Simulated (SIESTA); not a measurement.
**Energy of MgB$_{2}$ along an even scaling of the cell**

System: MgB$_{2}$ (P6/mmm, 3 atoms in the cell).
Method: Kohn-Sham DFT of a periodic cell, LDA, PseudoDojo 0.4 standard, converted to PSML, no spin polarisation (SIESTA 5.4.2).

The 7 runs differ only in the geometry, by an even scaling of the cell at fixed fractional positions. The structure derives from an entry of the Crystallography Open Database.

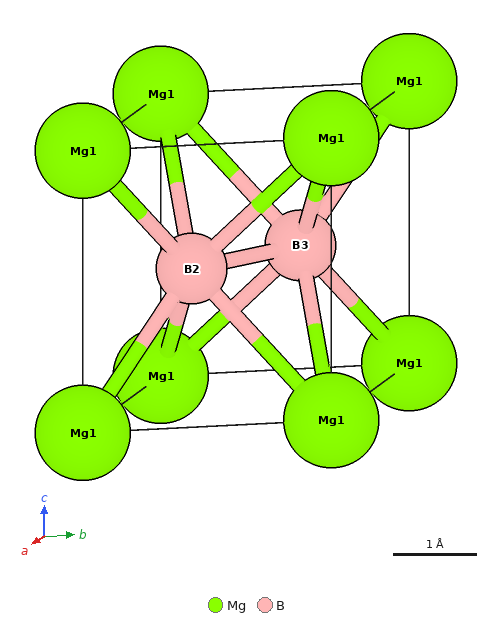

Figure 1. The structure of run 4 (ball-and-stick view of the cell of the calculation, seen slightly off an axis; atoms are numbered from 1 in the order of the input). An atom can appear more than once, as a periodic image.

### Input of run 4
```
SystemName                      MgB2
SystemLabel                     MgB2
NumberOfSpecies                 2
NumberOfAtoms                   3
%block ChemicalSpeciesLabel
  1  12 Mg
  2   5 B
%endblock ChemicalSpeciesLabel

LatticeConstant                 1.0 Ang
%block LatticeVectors
     3.0850000000     0.0000000000     0.0000000000
    -1.5425000000     2.6716883707     0.0000000000
     0.0000000000     0.0000000000     3.5230000000
%endblock LatticeVectors
AtomicCoordinatesFormat         Fractional
%block AtomicCoordinatesAndAtomicSpecies
     0.0000000000     0.0000000000     0.0000000000  1  Mg
     0.6666666667     0.3333333333     0.5000000000  2  B
     0.3333333333     0.6666666667     0.5000000000  2  B
%endblock AtomicCoordinatesAndAtomicSpecies

%block kgrid.MonkhorstPack
   10   0   0  0.0
    0  10   0  0.0
    0   0   8  0.0
%endblock kgrid.MonkhorstPack
XC.Functional                   LDA
XC.Authors                      PW92
PAO.BasisSize                   DZP
PAO.EnergyShift                 0.003 Ry
Mesh.Cutoff                     800 Ry
OccupationFunction              FD
ElectronicTemperature           0.05 eV
MaxSCFIterations                120
SCF.MustConverge                false
SCF.Mixer.Method                Pulay
SCF.Mixer.Weight                0.25
SCF.Mixer.History               8
SCF.DM.Tolerance                5.0e-05
SCF.H.Tolerance                 1.0e-03 eV
WriteForces                     true
Charge.Mulliken                 end
%block PAO.Basis
  Mg 4
  n=2 0 2
    2.614 0.000
  n=3 0 2
    8.196 0.000
  n=2 1 2
    2.949 0.000
  n=3 1 1
    8.196
%endblock PAO.Basis
```

Command:
```bash
siesta < MgB2.fdf > MgB2.out 2>&1
```

Run 5 differs from it as follows:
```diff
-     3.0850000000     0.0000000000     0.0000000000
-    -1.5425000000     2.6716883707     0.0000000000
-     0.0000000000     0.0000000000     3.5230000000
+     3.1054310590     0.0000000000     0.0000000000
+    -1.5527155295     2.6893821868     0.0000000000
+     0.0000000000     0.0000000000     3.5463318058
```

### Results, with one run withheld

```tsv
run	volume per atom (Å³)	free energy per atom, from the lowest run given (meV)	pressure (GPa)
1	9.098	10.70	8.00
2	9.292	3.25	4.38
3	9.485	0.00	1.03
4	9.679	0.66	−2.08
5	9.873	?	?
6	10.066	12.61	−7.67
7	10.260	23.38	−10.11
```

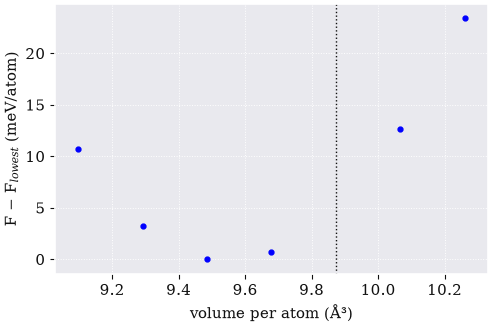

Figure 2. Free energy per atom of the runs given; the dotted line marks run 5.

What should run 5 give?

A cubic polynomial in V^(−2/3) (the Birch–Murnaghan form), fitted to the 6 runs given, misses them by at most 0.01 meV per atom. With x = V^(−2/3) − 0.22089 Å⁻², it reads F = 0.1672 − 555.68 x + 2.1365e+05 x² − 6.1152e+05 x³ (meV per atom). At run 5 it gives 4.97 meV per atom, and the run itself gives 4.94. The slope of the fit gives a pressure −dF/dV of −4.98 GPa there, and the run prints −4.97 GPa. The fit has its minimum at 9.548 Å³ per atom, where V d²F/dV² gives 156 GPa. Cell shape and fractional positions are held, so this is the stiffness under even scaling; the relaxed bulk modulus wasn't computed.

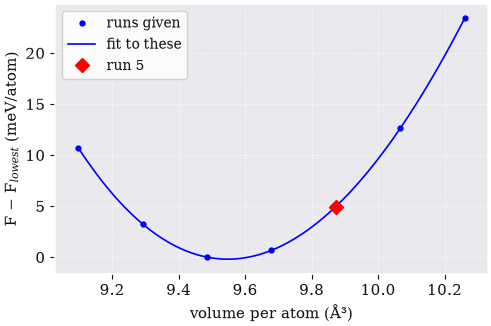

Figure 3. The fit and the withheld run.

### Some lines of the output (run 5)
```
[...]
outcell: Cell volume (Ang**3)        :     29.6179
stepf: Fermi-Dirac step function
siesta: Etot    =     -1772.017214
siesta: FreeEng =     -1772.020923
        iscf     Eharris(eV)        E_KS(eV)     FreeEng(eV)     dDmax    Ef(eV) dHmax(eV)
siesta: E_KS(eV) =            -1773.6052
siesta: E_KS - E_eggbox =     -1773.6052
siesta: Etot    =     -1773.605184
siesta: FreeEng =     -1773.610794
siesta:         Fermi =      -6.666799
siesta: Cell volume =         29.617867 Ang**3
    Orbital volume contribution        =           2.974651 eV
```

Notes: Points of doubt noted for this run: mulliken charges mean little with such far-reaching orbitals. With a small basis of atomic orbitals these values can differ much from converged plane-wave results.

Timing: 7 timed runs behind this (LDA single point; inputs of 3 atoms) took 4.5 to 5.2 min of wall time each (median 5 min), on one thread of Intel Xeon at 2.5 GHz (Skylake/Cascade Lake). Launch command of the longest: `siesta MgB2.fdf > MgB2.out 2>&1`. The hosts were shared, so the times are rough.
